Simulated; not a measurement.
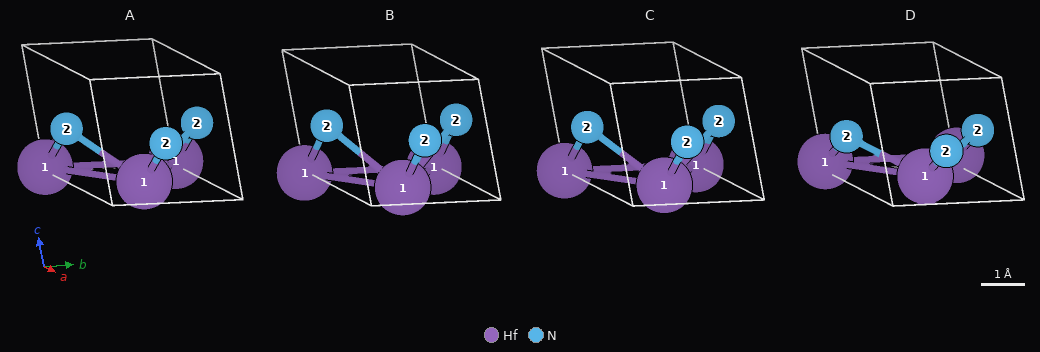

4 geometries from one relaxation of a crystal of HfN (set up in P1), in shuffled order. A ball-and-stick model of the larger cell on standard axes (2 times the calculation's cell), seen slightly off an axis.

Computed with an electronic-structure code, DFT PBE, scalar-relativistic, plane waves, PAW. (plane-wave cutoff 420 eV; k-point mesh 12 × 12 × 12; occupations gaussian; smearing width 0.15 eV; no spin polarisation; cell and atoms relaxed; force threshold 0.01 eV/Å; at most 80 steps)

> Put them in the order of the run, from the start to the converged end.

D, A, B, C. They are steps 0, 1, 2, 5, at +528 meV per atom, +102 meV per atom, +71.7 meV per atom relative to the last. The energy falls by 528 meV per atom in 4 accepted moves (5 points after the start). Largest force component: 3.3 eV/Å at the start, 0.00053 eV/Å at the end. Pressure: 23.06 GPa at the start and 0.01 GPa at the end. The SCF was repeated once at an unchanged geometry on a basis and grid sized afresh for the cell, which shifted the energy by less than 0.05 meV per atom at most. The largest moves relative to the cell, 0.22 Å, are those of Hf1 and N2. N2 goes roughly along [1 0 3]. By element the largest moves are N 0.22 Å, Hf 0.22 Å. The drawn cell changes at constant volume: a 5.570 → 5.569 Å (0.0 %), b = c unchanged at 3.216 Å. Near-neighbour distances that change, for instance: Hf1–N2 2.607 → 2.273 Å, Hf1–N2 (another image) 1.987 → 2.273 Å, Hf1–N2 (another image) 2.542 → 2.274 Å, Hf1–N2 (another image) 2.521 → 2.274 Å. Among the angles between lasting bonds that change: Hf1–N2–Hf1 160.1° → 180.0°, Hf1–N2–Hf1 160.8° → 180.0°, Hf1–N2–Hf1 163.5° → 180.0°. Within 0.06 Å the space group is Cm at the start and Fm-3m at the end; at a tighter tolerance it can be lower. The run took 2 min on 2 threads of Arm Neoverse V2, on a shared host, peak memory 0.73 GiB.
